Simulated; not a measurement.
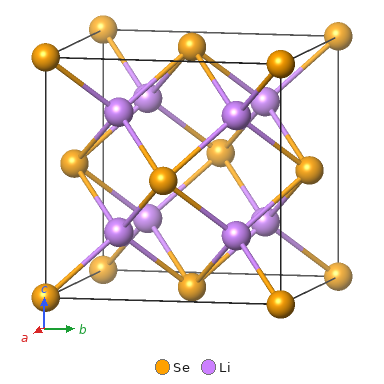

System: Li₂Se, space group Fm-3m (No. 225). The picture shows the conventional cell.

Structure:
```yaml
crystal:
  lattice:
    - [0.00000, 3.00250, 3.00250]
    - [3.00250, 0.00000, 3.00250]
    - [3.00250, 3.00250, 0.00000]
  atoms:
    - { symbol: Se, position: [0.00000, 0.00000, 0.00000] }
    - { symbol: Li, position: [0.75000, 0.75000, 0.75000] }
    - { symbol: Li, position: [0.25000, 0.25000, 0.25000] }
```

How it was computed, with an electronic-structure code: plane-wave DFT, no spin polarisation; energies at scaled volumes of the given cell, shape and fractions fixed, counted from the fit's minimum, third-order Birch-Murnaghan fit. Level: r2SCAN.

k mesh 8×8×8; occupations Fermi–Dirac; smearing width 0.05 eV; potentials built-in PAW; wave cutoff 500 eV; density cutoff 2000 eV.

Describe the result: the energy and pressure against volume. The volume takes the values 16.96, 17.32, 17.68, 18.05, 18.41, 18.77, 19.13 Å³/atom.

A third-order Birch–Murnaghan fit gives V0 = 17.87 Å³/atom, B0 = 35.3 GPa and B′ = 3.9. The energy is 5.49 meV/atom at volume 16.96 Å³/atom and 8.75 meV/atom at 19.13 Å³/atom; the lowest computed point is at volume 18.05 Å³/atom (0.19 meV/atom). The pressure falls from 2.03 GPa at volume 16.96 Å³/atom to −2.11 GPa at 19.13 Å³/atom, and changes sign near 17.87 Å³/atom.

```json
{"volume (Å³/atom)": "16.96", "energy (meV/atom)": "5.49", "pressure (GPa)": "2.03"}
{"volume (Å³/atom)": "17.32", "energy (meV/atom)": "1.92", "pressure (GPa)": "1.16"}
{"volume (Å³/atom)": "17.68", "energy (meV/atom)": "0.21", "pressure (GPa)": "0.37"}
{"volume (Å³/atom)": "18.05", "energy (meV/atom)": "0.19", "pressure (GPa)": "-0.34"}
{"volume (Å³/atom)": "18.41", "energy (meV/atom)": "1.70", "pressure (GPa)": "-0.99"}
{"volume (Å³/atom)": "18.77", "energy (meV/atom)": "4.60", "pressure (GPa)": "-1.57"}
{"volume (Å³/atom)": "19.13", "energy (meV/atom)": "8.75", "pressure (GPa)": "-2.11"}
```

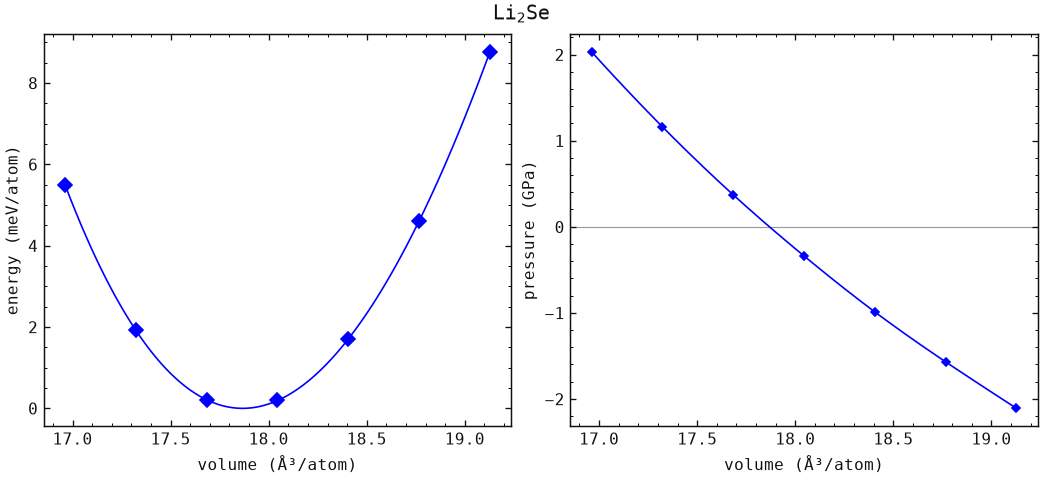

Cost: the r2SCAN equation of state behind this (3 atoms in its input) took 16 s of wall time on 2 threads of Arm Neoverse V1. The host was shared with other jobs. The program was a development build.
